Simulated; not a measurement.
System: rutile-type SnO2, space group P4_2/mnm, 6 atoms in the cell.

Space group P4_2/mnm (No. 136). a = 4.738 Å, b = 4.738 Å, c = 3.187 Å, α = 90.00°, β = 90.00°, γ = 90.00°
```csv
atom,site,symmetry,x,y,z
Sn,2a,m.mm,0.5000,0.5000,0.5000
O,4f,m.2m,0.8071,0.1929,0.5000
```

PBE, built-in PAW, spin-orbit coupling, no magnetisation, 5×5×6 k mesh, 420 eV cutoff.

What will the band structure look like? The path is Γ–X–M–Γ–Z–R–A–Z|X–R|M–A.

A semiconductor. The gap along this path is 1.29 eV and direct: both edges lie at Γ. The direct gaps are 5.75 eV at M, 5.09 eV at X and 5.77 eV at A.

LDA, GGA and most meta-GGA functionals understate gaps. The cell is at 11 GPa in this functional.

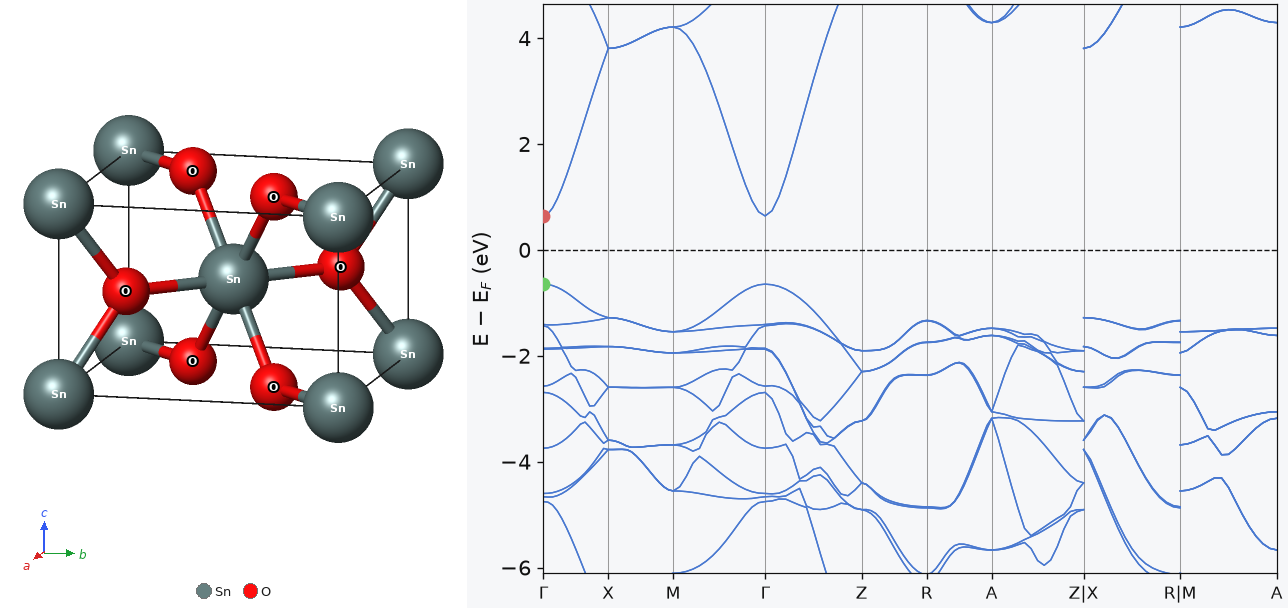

Band structure, beside the structure. Energies are counted from the Fermi level.

The PBE band structure with spin-orbit coupling behind this (6 atoms in its input) took 2.2 min of wall time on 2 threads of Intel Xeon at 2.5 GHz (Skylake/Cascade Lake), with a peak memory of 0.86 GiB. The host was shared, so the time is rough. The program was a development build.
